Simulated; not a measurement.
# A series of single points on MgB2

System: MgB2 (3 atoms in the cell).
Method: Kohn-Sham DFT of a periodic cell, r2SCAN, built-in PAW, no spin polarisation.

The 6 runs differ only in the geometry, by an even scaling of the cell at fixed fractional positions. The structure derives from an entry of the Crystallography Open Database.

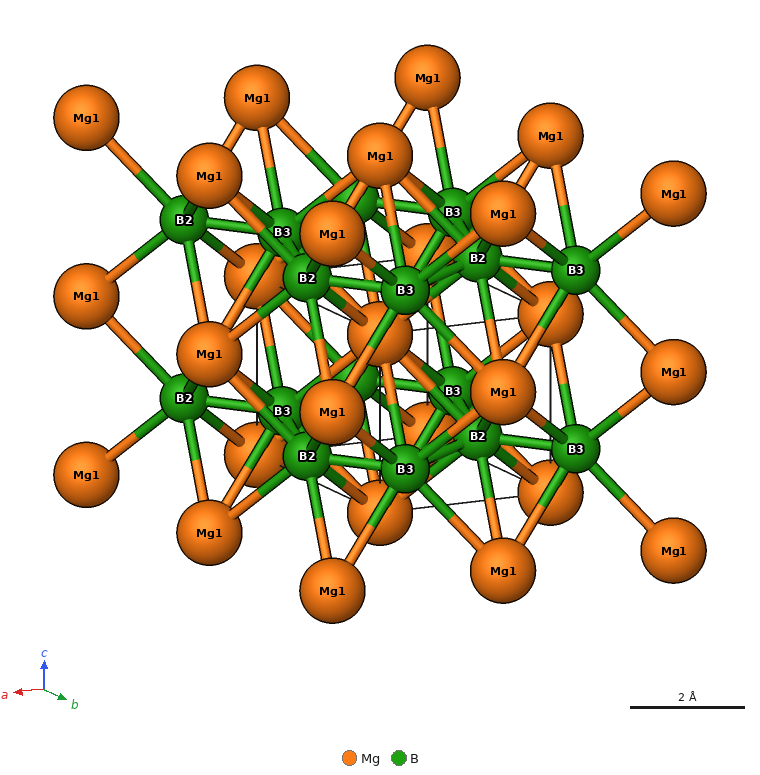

Figure 1. The structure of run 4 (ball-and-stick view of the cell of the calculation, repeated 2 × 2 × 2, seen at an oblique angle; atoms are numbered from 1 in the order of the input).

## Input of run 4
```yaml
crystal:
  lattice:
    - [3.105431059, 0.0, 0.0]
    - [-1.5527155295, 2.6893821868, 0.0]
    - [0.0, 0.0, 3.5463318058]
  atoms:
    - { symbol: Mg, position: [0.0, 0.0, 0.0] }
    - { symbol: B, position: [0.6666666667, 0.3333333333, 0.5] }
    - { symbol: B, position: [0.3333333333, 0.6666666667, 0.5] }
hamiltonian:
  xc: r2scan
  pseudopotentials: { kind: paw }
kpoints:
  mp_grid: { grid: [10, 10, 8] }
scf:
  occupations: { method: fermi_dirac, width: 0.05 }
output:
  forces: true
  stress: true
  eigenvalues: true
```

Command:
```bash
dft run input.yaml --threads 2 --pin off --max-ram 5632MiB --backend cpu --events-out ev --progress --plain --runs-dir out
```

Run 5 differs from it as follows:
```diff
-    - [3.105431059, 0.0, 0.0]
-    - [-1.5527155295, 2.6893821868, 0.0]
-    - [0.0, 0.0, 3.5463318058]
+    - [3.1255967608, 0.0, 0.0]
+    - [-1.5627983804, 2.7068461969, 0.0]
+    - [0.0, 0.0, 3.5693605797]
```

## Results, with one run withheld

| run | volume per atom (Å³) | free energy per atom, from the lowest run given (meV) | pressure (GPa) |
| --- | --- | --- | --- |
| 1 | 9.098 | 10.94 | 8.25 |
| 2 | 9.485 | 0.00 | 1.04 |
| 3 | 9.679 | 0.67 | −2.10 |
| 4 | 9.873 | 4.95 | −4.95 |
| 5 | 10.066 | ? | ? |
| 6 | 10.260 | 23.11 | −9.93 |

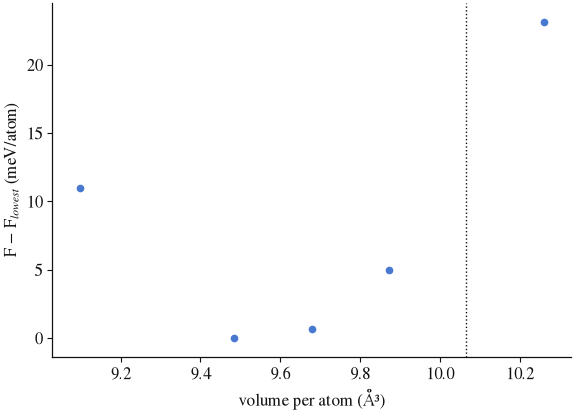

Figure 2. Free energy per atom of the runs given; the dotted line marks run 5.

Estimate the energy of run 5 from the others.

A cubic polynomial in V^(−2/3) (the Birch–Murnaghan form), fitted to the 5 runs given, misses them by at most 0.01 meV per atom. With x = V^(−2/3) − 0.22038 Å⁻², it reads F = 0.5018 − 774.83 x + 2.141e+05 x² − 2.2961e+05 x³ (meV per atom). At run 5 it gives 12.50 meV per atom, and the run itself gives 12.53. The slope of the fit gives a pressure −dF/dV of −7.55 GPa there, and the run prints −7.55 GPa. The fit has its minimum at 9.548 Å³ per atom, where V d²F/dV² gives 157 GPa. Cell shape and fractional positions are held, so this is the stiffness under even scaling; the relaxed bulk modulus wasn't computed.

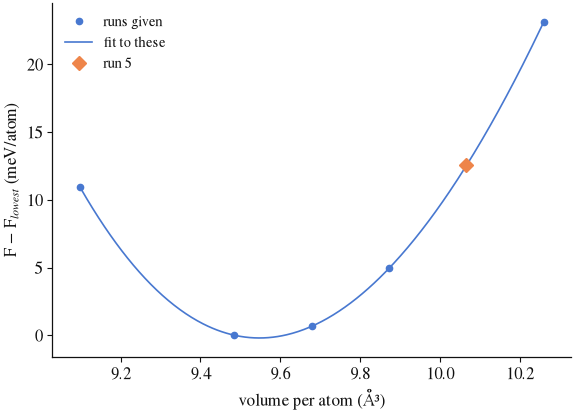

Figure 3. The fit and the withheld run.

## Output, shortened to warnings, some set-up lines, iterations and results (run 5)
```
Basis set: ecut = 500 eV, 781 PW (Γ), exchange–correlation on 96×96×108 points (64 copies of the dense FFT grid, shifted against one another)
Symmetry: 24 space group operations
k-points: 70 of 800
Initial density: superposition of atomic densities (neutral atoms: chi_scale 0, normalization atom), corrected by the library's trained network
[...]
SCF iter   1: F=—  HF=-2239.961991 eV  |F-HF|=—  |Δ(HF+E_count)|=         —  Δρ=7.51e-3  dr2=6.84e-3  dr2_τ=2.03e-1  ethr=1.77e-3  ⟨swp⟩=5.6  Hψ=4812  notcnv=0
SCF iter   2: F=—  HF=-2240.022025 eV  |F-HF|=—  |Δ(HF+E_count)|=   6.00e-2  Δρ=4.06e-3  dr2=3.39e-3  dr2_τ=5.44e-5  ethr=4.28e-5  ⟨swp⟩=2.0  Hψ=2240  notcnv=0
SCF iter   3: F=—  HF=-2240.022464 eV  |F-HF|=—  |Δ(HF+E_count)|=   4.39e-4  Δρ=1.08e-3  dr2=2.73e-4  dr2_τ=1.04e-5  ethr=2.12e-5  ⟨swp⟩=2.2  Hψ=1360  notcnv=0
SCF iter   4: F=—  HF=-2240.022444 eV  |F-HF|=—  |Δ(HF+E_count)|=   1.99e-5  Δρ=2.63e-4  dr2=1.31e-5  dr2_τ=9.91e-7  ethr=1.71e-6  ⟨swp⟩=2.2  Hψ=1086  notcnv=0
SCF iter   5: F=—  HF=-2240.022451 eV  |F-HF|=—  |Δ(HF+E_count)|=   6.37e-6  Δρ=4.80e-5  dr2=3.96e-7  dr2_τ=2.06e-8  ethr=8.20e-8  ⟨swp⟩=2.5  Hψ=1137  notcnv=0
SCF iter   6: F=-2240.022451 eV  HF=-2240.022451 eV  |F-HF|=1.11e-8  |Δ(HF+E_count)|=   5.29e-7  Δρ=7.08e-6  dr2=2.09e-8  dr2_τ=1.43e-10  ethr=6.25e-10  ⟨swp⟩=5.3  Hψ=3959  …
SCF 1 converged in 6 iterations: F = -2240.022451 eV  dr2 = 2.09e-8
SCF converged after 6 iterations
Free energy (F): -2240.022451 eV
Harris-Foulkes:  -2240.022451 eV  (|F-HF|=1.11e-8)
Internal energy: -2240.016729 eV  (E = F + TS)
E sigma→0 (E₀):  -2240.019590 eV
Entropy (-TS):   -0.005723 eV (-1.908 meV/atom)
Fermi energy:    8.861269 eV
--- Per-component energies (eV) ---
  E_band       = -317.383439
  E_kinetic    = 170.895054
  E_local      = -1539.422833  (includes V_loc(G=0)·N_el)
  E_nonlocal   = 117.713084
  E_hartree    = 548.458535
  E_xc         = -89.864098
  E_vxc        = -121.649008  (∫ρ·V_xc dr)
  E_paw        = -455.923956  (= ΣΔE_a)
  E_vpaw       = -48.262193  (= ΣTr[D̂ρ^β])
  E_aug_tail   = -0.000005  (compensation charges beyond the density's cutoff)
  E_vtau       = 6.423775  (kinetic-family band-sum trace: ∫τ·v_τ [+ j·A + Jᵃ·Aᵃ] dr)
  E_ewald      = -991.809417
  E_core_change = -0.063092  (= ΣΔE_core)
  E_smearing   = -0.005723  (= −TS)
  E_closure    = 0.000000  (closes the sum)
  Σ components = -2240.022451   (vs F -2240.022451, Δ=0.00e0)
--- Forces (eV/Å), atoms counted from 1 ---
  atom   1  Mg     0.00000000    -0.00000000     0.00000000
  atom   2  B     -0.00000000     0.00000000     0.00000000
  atom   3  B     -0.00000000    -0.00000000     0.00000000
  max |Σ_I F_I| component: 3.70e-17 eV/Å
--- Stress (GPa, compression-positive) ---
       -8.320862      -0.000000       0.000000
       -0.000000      -8.320862       0.000000
        0.000000       0.000000      -6.019539
  P = ⅓ Tr σ = -7.5538 GPa (-75.538 kbar)
```
